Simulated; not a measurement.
**Two runs on Al**

System: Al (P6₃/mmc, 2 atoms in the cell).
Method of the first run: Kohn-Sham DFT of a periodic cell, PBEsol, built-in PAW, no spin polarisation.

The structure derives from a Materials Project entry. Text and figures count atoms from 1; the logs count them from 0 in places.

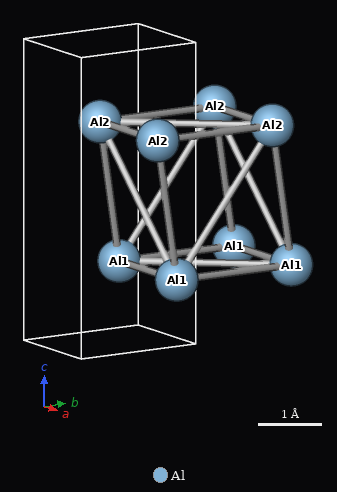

**Figure 1.** The starting structure (ball-and-stick view of the cell of the calculation, repeated 2 × 2 × 1, seen slightly off an axis; atoms are numbered from 1 in the order of the input). Near neighbours in the crystal (not all of them lie inside the picture): Al has 12 Al at 2.81 to 2.93 Å.

### The input, the first run
```yaml
crystal:
  lattice:
    - [2.8124553515, 0.0, 0.0]
    - [-1.4062276757, 2.4356577814, 0.0]
    - [0.0, 0.0, 4.86685]
  atoms:
    - { symbol: Al, position: [0.3333333333, 0.6666666667, 0.25] }
    - { symbol: Al, position: [0.6666666667, 0.3333333333, 0.75] }
hamiltonian:
  xc: pbesol
  pseudopotentials: { kind: paw }
kpoints:
  mp_grid: { grid: [11, 11, 6] }
scf:
  occupations: { method: fermi_dirac, width: 0.05 }
output:
  forces: true
  stress: true
  eigenvalues: true
relax:
  f_tol: 0.01
  max_steps: 40
  cell: { stress_tol: 0.05 }
```

Launched with:
```bash
dft run input.yaml --threads 2 --pin off --max-ram 5632MiB --backend cpu --events-out ev --progress --plain --runs-dir out
```

Hardware: 2 threads of AMD EPYC (Zen 3), 192 GiB of memory available, shared host.

### Output, shortened to warnings, some set-up lines, iterations and results (the first run)
```
Basis set: ecut = 420 eV, 665 PW (Γ), exchange–correlation on 40×40×72 points (8 copies of the dense FFT grid, shifted against one another)
Symmetry: 24 space group operations
k-points: 64 of 726
Initial density: superposition of atomic densities (neutral atoms: chi_scale 0, normalization atom), corrected by the library's trained network
[...]
SCF iter   1: F=—  HF=-1049.035630 eV  |F-HF|=—  |Δ(HF+E_count)|=         —  Δρ=1.71e-3  dr2=1.06e-3  ethr=1.77e-3  ⟨swp⟩=5.5  Hψ=3795  notcnv=0
SCF iter   2: F=—  HF=-1049.035440 eV  |F-HF|=—  |Δ(HF+E_count)|=   1.90e-4  Δρ=7.01e-4  dr2=1.58e-4  ethr=1.76e-5  ⟨swp⟩=1.3  Hψ=986  notcnv=0
SCF iter   3: F=—  HF=-1049.035406 eV  |F-HF|=—  |Δ(HF+E_count)|=   3.39e-5  Δρ=5.88e-5  dr2=4.59e-7  ethr=2.64e-6  ⟨swp⟩=1.5  Hψ=515  notcnv=0
SCF iter   4: F=—  HF=-1049.035425 eV  |F-HF|=—  |Δ(HF+E_count)|=   1.87e-5  Δρ=6.58e-6  dr2=8.26e-9  ethr=7.64e-9  ⟨swp⟩=1.9  Hψ=559  notcnv=0
SCF iter   5: F=-1049.035425 eV  HF=-1049.035425 eV  |F-HF|=1.91e-11  |Δ(HF+E_count)|=   2.12e-9  Δρ=4.19e-7  dr2=5.52e-11  ethr=1.38e-10  ⟨swp⟩=1.5  Hψ=530  notcnv=0
[... 28 lines ...]
SCF iter   3: F=—  HF=-1049.058076 eV  |F-HF|=—  |Δ(HF+E_count)|=   1.40e-8  Δρ=1.38e-6  dr2=3.01e-10  ethr=8.07e-11  ⟨swp⟩=2.0  Hψ=630  notcnv=0
SCF iter   4: F=—  HF=-1049.058076 eV  |F-HF|=—  |Δ(HF+E_count)|=  8.84e-11  Δρ=4.26e-7  dr2=5.49e-11  ethr=5.02e-12  ⟨swp⟩=1.0  Hψ=448  notcnv=0
SCF iter   5: F=-1049.058076 eV  HF=-1049.058076 eV  |F-HF|=9.09e-13  |Δ(HF+E_count)|=  8.64e-12  Δρ=8.18e-8  dr2=1.76e-12  ethr=1.00e-12  ⟨swp⟩=4.5  Hψ=1367  notcnv=0
SCF 6 converged in 5 iterations: F = -1049.058076 eV  dr2 = 1.76e-12
relax step   6: F+E_penalty+E_count = -1049.05807648 eV  Δ(F+E_penalty+E_count) = +7.898e-5 eV  max|allowed force component| = 2.458e-17 eV/Å  Δτ_max = 0.0000 Å  P = -0.018 …
basis re-selected at this cell: Δ(F+E_penalty+E_count) = +7.898e-5 eV, ΔP = -0.005 GPa vs the last step (what re-selecting the basis moved, of the pressure what is left beyond the Pulay correction that the steps carried, after the strain that the cell walked since its last selection, with what the …
SCF converged after 5 iterations
Free energy (F): -1049.058076 eV
Harris-Foulkes:  -1049.058076 eV  (|F-HF|=9.09e-13)
Internal energy: -1049.052995 eV  (E = F + TS)
E sigma→0 (E₀):  -1049.055536 eV
Entropy (-TS):   -0.005081 eV (-2.541 meV/atom)
Fermi energy:    8.005461 eV
--- Per-component energies (eV) ---
  E_band       = 21.321919
  E_kinetic    = 45.897441
  E_local      = 19.841568  (includes V_loc(G=0)·N_el)
  E_nonlocal   = 20.923200
  E_hartree    = 0.197271
  E_xc         = -78.945454
  E_vxc        = -58.481319  (∫ρ·V_xc dr)
  E_paw        = -909.439520  (= ΣΔE_a)
  E_vpaw       = -7.253507  (= ΣTr[D̂ρ^β])
  E_aug_tail   = -0.000005  (compensation charges beyond the density's cutoff)
  E_ewald      = -147.565774
  E_core_change = 0.038278  (= ΣΔE_core)
  E_smearing   = -0.005081  (= −TS)
  E_closure    = 0.000000  (closes the sum)
  Σ components = -1049.058076   (vs F -1049.058076, Δ=0.00e0)
--- Forces (eV/Å), atoms counted from 1 ---
  atom   1  Al    -0.00000000    -0.00000000    -0.00000000
  atom   2  Al     0.00000000     0.00000000     0.00000000
  max |Σ_I F_I| component: 2.89e-18 eV/Å
--- Stress (GPa, compression-positive) ---
       -0.002633       0.000000       0.000000
        0.000000      -0.002633       0.000000
        0.000000       0.000000      -0.047323
  P = ⅓ Tr σ = -0.0175 GPa (-0.175 kbar)
--- Relaxed structure (5 steps of the walk, 5 accepted, 1 SCFs on fresh bases) ---
  F+E_penalty+E_count = -1049.05807648 eV   max|allowed force component| = 2.458e-17 eV/Å   (the final SCF, on the basis selected at the relaxed cell)
  cell:  # Å, volume = 32.6364 Å³
    - [2.8353666201396757, -2.9102648654219827e-11, -1.5324631912312748e-29]
    - [-1.417683310044634, 2.455499522097933, 1.2925043438879729e-18]
    - [-1.0872646280630751e-32, 2.582638995527207e-18, 4.687628832501156]
  atoms:
[...]
```

The second run used a changed input.

### The two runs side by side

| quantity | the first run | the second run |
| --- | --- | --- |
| outcome | converged | converged |
| free energy per atom (eV) | −524.5290 | −524.7337 |
| energy per atom, smearing taken to zero (eV) | −524.5278 | −524.7324 |
| gap on the mesh (eV) | 0.00 | 0.00 |
| pressure (GPa) | −0.02 | −0.01 |
| volume per atom (Å³) | 16.32 | 15.94 |
| largest force (eV/Å) | 0.000 | 0.000 |
| SCF iterations | 26 | 25 |
| irreducible k-points | 64 | 64 |
| wall time (shared host) | 3.8 s | 4.4 s |

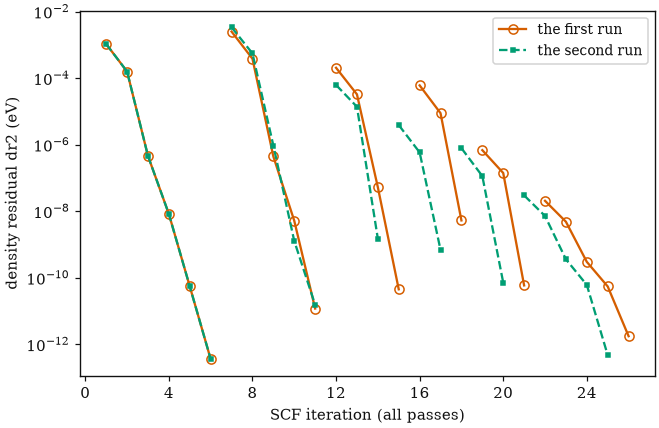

**Figure 2.** Convergence of the two runs: density residual dr2 against the SCF iteration. A break in a curve parts two SCF passes. The first run takes 26 iterations in all, and the second run takes 25.

What was changed in the input?

The change (lines with − go, lines with + come):
```diff
+  dispersion: d4
```

The total energies belong to different models, so their difference says nothing on which is more stable or more accurate. The volume per atom goes from 16.32 to 15.94 Å³. The SCF takes 25 iterations over all geometry steps against 26.

### Output, shortened to warnings, some set-up lines, iterations and results (the second run)
```
Basis set: ecut = 420 eV, 665 PW (Γ), exchange–correlation on 40×40×72 points (8 copies of the dense FFT grid, shifted against one another)
Symmetry: 24 space group operations
k-points: 64 of 726
Initial density: superposition of atomic densities (neutral atoms: chi_scale 0, normalization atom), corrected by the library's trained network
[...]
SCF iter   1: F=—  HF=-1049.432128 eV  |F-HF|=—  |Δ(HF+E_count)|=         —  Δρ=1.71e-3  dr2=1.06e-3  ethr=1.77e-3  ⟨swp⟩=5.5  Hψ=3795  notcnv=0
SCF iter   2: F=—  HF=-1049.431938 eV  |F-HF|=—  |Δ(HF+E_count)|=   1.90e-4  Δρ=7.01e-4  dr2=1.58e-4  ethr=1.76e-5  ⟨swp⟩=1.3  Hψ=986  notcnv=0
SCF iter   3: F=—  HF=-1049.431904 eV  |F-HF|=—  |Δ(HF+E_count)|=   3.39e-5  Δρ=5.88e-5  dr2=4.59e-7  ethr=2.64e-6  ⟨swp⟩=1.5  Hψ=515  notcnv=0
SCF iter   4: F=—  HF=-1049.431922 eV  |F-HF|=—  |Δ(HF+E_count)|=   1.87e-5  Δρ=6.58e-6  dr2=8.26e-9  ethr=7.64e-9  ⟨swp⟩=1.9  Hψ=559  notcnv=0
SCF iter   5: F=-1049.431922 eV  HF=-1049.431922 eV  |F-HF|=1.91e-11  |Δ(HF+E_count)|=   2.12e-9  Δρ=4.19e-7  dr2=5.52e-11  ethr=1.38e-10  ⟨swp⟩=1.5  Hψ=530  notcnv=0
[... 27 lines ...]
SCF iter   3: F=—  HF=-1049.467329 eV  |F-HF|=—  |Δ(HF+E_count)|=   2.09e-8  Δρ=1.31e-6  dr2=3.60e-10  ethr=1.20e-10  ⟨swp⟩=2.0  Hψ=641  notcnv=0
SCF iter   4: F=—  HF=-1049.467329 eV  |F-HF|=—  |Δ(HF+E_count)|=  2.18e-11  Δρ=4.76e-7  dr2=6.10e-11  ethr=6.00e-12  ⟨swp⟩=1.0  Hψ=448  notcnv=0
SCF iter   5: F=-1049.467329 eV  HF=-1049.467329 eV  |F-HF|=4.55e-13  |Δ(HF+E_count)|=  6.82e-12  Δρ=3.81e-8  dr2=4.74e-13  ethr=1.00e-12  ⟨swp⟩=4.7  Hψ=1419  notcnv=0
SCF 6 converged in 5 iterations: F = -1049.467329 eV  dr2 = 4.74e-13
relax step   6: F+E_penalty+E_count = -1049.46732884 eV  Δ(F+E_penalty+E_count) = +3.069e-4 eV  max|allowed force component| = 1.099e-17 eV/Å  Δτ_max = 0.0000 Å  P = -0.015 …
basis re-selected at this cell: Δ(F+E_penalty+E_count) = +3.069e-4 eV, ΔP = -0.020 GPa vs the last step (what re-selecting the basis moved, of the pressure what is left beyond the Pulay correction that the steps carried, after the strain that the cell walked since its last selection, with what the …
SCF converged after 5 iterations
Free energy (F): -1049.467329 eV
Harris-Foulkes:  -1049.467329 eV  (|F-HF|=4.55e-13)
Internal energy: -1049.462419 eV  (E = F + TS)
E sigma→0 (E₀):  -1049.464874 eV
Entropy (-TS):   -0.004910 eV (-2.455 meV/atom)
Fermi energy:    8.257304 eV
--- Per-component energies (eV) ---
  E_band       = 22.408370
  E_kinetic    = 46.623804
  E_local      = 20.561612  (includes V_loc(G=0)·N_el)
  E_nonlocal   = 21.025010
  E_hartree    = 0.207216
  E_xc         = -79.263738
  E_vxc        = -58.887912  (∫ρ·V_xc dr)
  E_paw        = -909.524513  (= ΣΔE_a)
  E_vpaw       = -7.328572  (= ΣTr[D̂ρ^β])
  E_aug_tail   = -0.000005  (compensation charges beyond the density's cutoff)
  E_ewald      = -148.716393
  E_disp       = -0.413690  (pairwise vdW)
  E_core_change = 0.038278  (= ΣΔE_core)
  E_smearing   = -0.004910  (= −TS)
  E_closure    = 0.000000  (closes the sum)
  Σ components = -1049.467329   (vs F -1049.467329, Δ=0.00e0)
--- Forces (eV/Å), atoms counted from 1 ---
  atom   1  Al    -0.00000000     0.00000000     0.00000000
  atom   2  Al     0.00000000    -0.00000000    -0.00000000
  max |Σ_I F_I| component: 1.16e-18 eV/Å
--- Stress (GPa, compression-positive) ---
       -0.005389       0.000000       0.000000
        0.000000      -0.005389      -0.000000
        0.000000      -0.000000      -0.033019
  P = ⅓ Tr σ = -0.0146 GPa (-0.146 kbar)
--- Relaxed structure (5 steps of the walk, 5 accepted, 1 SCFs on fresh bases) ---
  F+E_penalty+E_count = -1049.46732884 eV   max|allowed force component| = 1.099e-17 eV/Å   (the final SCF, on the basis selected at the relaxed cell)
  cell:  # Å, volume = 31.8847 Å³
    - [2.8134275520348977, -2.8877462939826592e-11, -2.3461904321617958e-29]
    - [-1.4067137759924402, 2.4364997317837256, 1.9798716928288656e-18]
[...]
```
